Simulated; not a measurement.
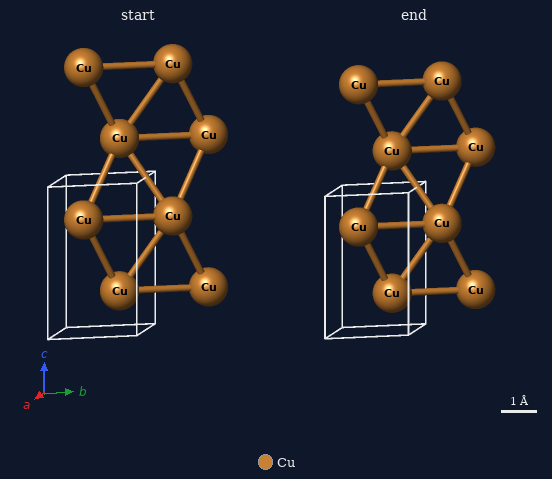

The structure of solid Cu (a generated structure, set up in P6_3/mmc) (coarse preliminary run) before (left) and after (right) a relaxation, at one scale.

Style: ball-and-stick. Shown: the cell of the calculation, repeated 1 × 2 × 2 with one cell outlined, slightly off an axis.

Case: Ag → Cu on all its sites, cell and atoms relaxed.

Computed with DFT PBEsol, scalar-relativistic, plane waves, PAW.

The input:
```yaml
crystal:
  lattice:
    - [2.6902152777, 0.0, 0.0]
    - [-1.3451076388, 2.3297947721, 0.0]
    - [0.0, 0.0, 4.4016000404]
  atoms:
    - { symbol: Cu, position: [0.3333333333, 0.6666666667, 0.25] }
    - { symbol: Cu, position: [0.6666666667, 0.3333333333, 0.75] }
basis:
  ecutwfc: 420
kpoints:
  mp_grid: { grid: [12, 12, 4] }
hamiltonian:
  xc: pbesol
scf:
  occupations: { method: gaussian, width: 0.1 }
output:
  forces: true
  stress: true
  eigenvalues: true
relax:
  adjacent_minimum: "off"
  f_tol: 0.05
  max_steps: 60
  cell: { stress_tol: 0.5 }
```

Run as
```bash
dft run input.yaml --threads 1 --pin off --max-ram 2560MiB --backend cpu --events-out ev --progress --plain --runs-dir out
```

Q: What changed between the two?

A: No atom moves by more than 0.005 Å relative to the cell. The drawn cell changes as follows: a = b 2.690 → 2.523 Å (−6.2 %), c 4.402 → 4.112 Å (−6.6 %); the volume changes by −17.8 %. Among the contacts that change: Cu1–Cu1 2.690 → 2.523 Å. The space group stays P6_3/mmc (No. 194). After 3 accepted moves (4 points after the start) the energy has fallen by 188 meV per atom. All forces vanish by symmetry, so only the cell relaxes. Pressure: −19.83 GPa at the start and −0.32 GPa at the end. At 1 point the geometry stayed and the basis and grid were re-selected for the new cell (energy shift of 1.9 meV per atom at most each time).

Cost: a run of the PBEsol cell relaxation behind this (2 atoms in its input) took 6.5 s of wall time on one thread of Intel Xeon Platinum 8488C (Sapphire Rapids), with a peak memory of 0.39 GiB. The host was shared, so the time is rough. The program was a development build.
